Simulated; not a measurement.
System: Mo, space group Im-3m (No. 229).

Structure:
```yaml
crystal:
  lattice:
    - [-1.57100, 1.57100, -1.57100]
    - [-1.57100, -1.57100, 1.57100]
    - [0.00000, 6.28400, 6.28400]
  atoms:
    - { symbol: Mo, position: [0.00000, 0.00000, 0.87500] }
    - { symbol: Mo, position: [0.50000, 0.50000, 0.12500] }
    - { symbol: Mo, position: [0.00000, 0.00000, 0.37500] }
    - { symbol: Mo, position: [0.50000, 0.50000, 0.62500] }
```

Computed with an electronic-structure code: rigid opening of a crystal across a plane by lengthening cell vector c along the normal, one cut a cell, unrelaxed, by plane-wave density functional theory with PAW datasets, free energies less that of the undisturbed cell; scalar-relativistic. Level: PBE, no spin polarisation.

- wave cutoff: 420 eV
- k mesh: 18×18×6
- occupations: Gaussian
- smearing width: 0.15 eV
- k shift: (0, 0, 0) (mesh steps)
- start: as given
- height of the cut: 0 (fraction of cell vector c)

Predict the separation energy and traction against opening. The opening takes the values −0.30, −0.15, 0.00, 0.25, 0.50, 0.75, 1.00, 1.50, 2.00, 3.00, 4.50, 6.00 Å.

The energy levels off at about 5690 mJ/m², the work of separating the two rigid halves, or 2840 mJ/m² for each new face on average. The energy rises on both sides of the starting structure, which is therefore the lowest of these points. The separation energy is 1122.5 mJ/m² at opening −0.30 Å and 5685.7 mJ/m² at 6.00 Å; the lowest computed point is at opening 0.00 Å (0.0 mJ/m²). The traction goes from −79 GPa at opening −0.30 Å to 0 GPa at 6.00 Å, not monotonically, with a high of 36 GPa at 0.75 Å. The greatest sampled traction is 35.6 GPa.

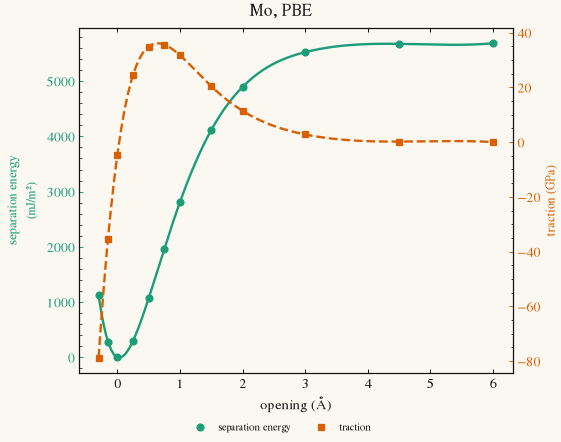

Keep in mind: reference crystal is not relaxed.

Run times: 12 of the runs behind this (PBE single point; inputs of 4 atoms) took 21 to 46 s of wall time each (median 27 s), on 2 threads of Arm Neoverse V1. Launch command: `dft run input.yaml --threads 2 --pin off --max-ram 5120MiB --backend cpu --events-out ev --progress --plain --runs-dir out`. The hosts were shared, and the program was a development build.
